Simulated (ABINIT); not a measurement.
# Run report: HfO$_{2}$, dielectric calculation (part 3 of 3)

HfO$_{2}$ (Fm-3m, 3 atoms in the cell); Kohn-Sham DFT of a periodic cell, PBE, PseudoDojo NC SR PBE v0.4.1 standard, no spin polarisation (ABINIT 10.8.3); cutoff 1142.88 eV, 4×4×4 k-mesh, fixed occupations. The structure derives from an entry of the Crystallography Open Database.

Geometry of the input (Å; fractional positions):
```
0.0000  2.5575  2.5575
2.5575  0.0000  2.5575
2.5575  2.5575  0.0000
Hf 0.0000  0.0000  0.0000
O  0.7500  0.7500  0.7500
O  0.2500  0.2500  0.2500
```

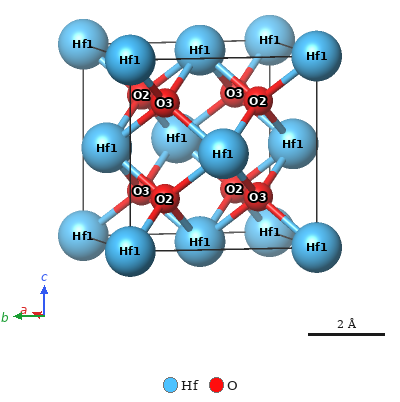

**Figure 1.** The structure as given in the input (ball-and-stick view of the cell 4 times as large as that of the calculation, set on its symmetry axes, seen at an oblique angle; atoms are numbered from 1 in the order of the input). An atom can appear more than once, as a periodic image.

## File anaddb.abo, continued
```
 Effective charge tensors after
 imposition of the charge neutrality (if requested by user),
 and eventual restriction to some part :
   atom    displacement
         1         1    5.481770E+00   -3.396342E-16   -3.402099E-16
         1         2   -3.396342E-16    5.481770E+00    3.390586E-16
         1         3    3.396342E-16    3.396342E-16    5.481770E+00
         2         1   -2.740885E+00    1.698171E-16    1.701049E-16
         2         2    1.698171E-16   -2.740885E+00   -1.695293E-16
         2         3   -1.698171E-16   -1.698171E-16   -2.740885E+00
         3         1   -2.740885E+00    1.698171E-16    1.701049E-16
         3         2    1.698171E-16   -2.740885E+00   -1.695293E-16
         3         3   -1.698171E-16   -1.698171E-16   -2.740885E+00
 Now, the imaginary part of the dynamical matrix is zeroed

================================================================================

 anaddb : the run completed successfully.
```

The ABINIT run behind this (3 atoms in its input) took 13 min on one thread of Arm Neoverse V1. The host was shared, so the time is rough.
